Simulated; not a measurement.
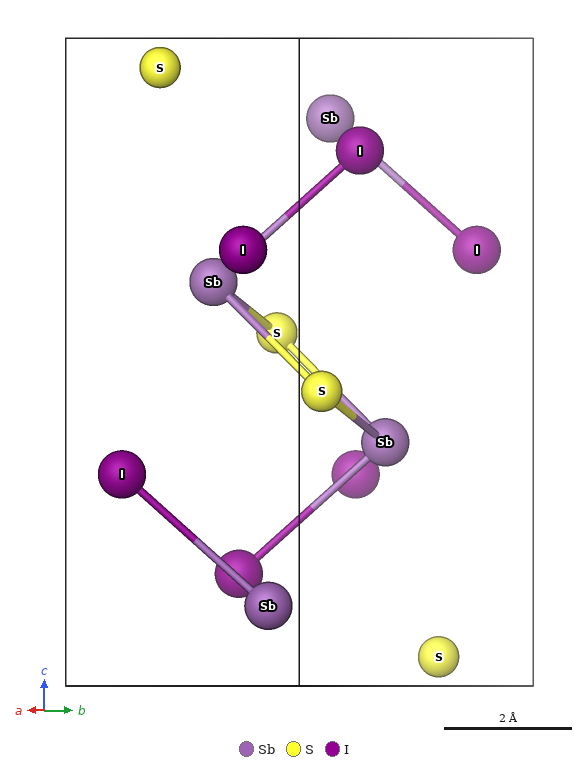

An orthographic ball-and-stick view of the structure, along [110]. The conventional unit cell is drawn as a box.

Cell constants: a = 8.63 Å, b = 4.09 Å, c = 10.24 Å, α = 90.00°, β = 90.00°, γ = 90.00°.

Bonding distances used: I–Sb up to 3.61 Å, S–Sb up to 3.12 Å (cut-off distances).

Which compound is drawn?

Answer. SbSI. The cell holds 4 Sb, 4 S, 4 I, counting shared atoms by their share.

How far does the bonding extend?

Answer. The bonds build SbSI chains along [010].

Provenance: a structure as deposited in the Crystallography Open Database. It is drawn as it came out of a relaxation with DFT, r2SCAN+rVV10, plane waves, PAW.

Timing: the r2SCAN+rVV10 relaxation behind this (12 atoms in its input) took 3.2 min of wall time on 4 threads of Arm Neoverse V2, with a peak memory of 2.5 GiB. The host was shared, and the program was a development build.
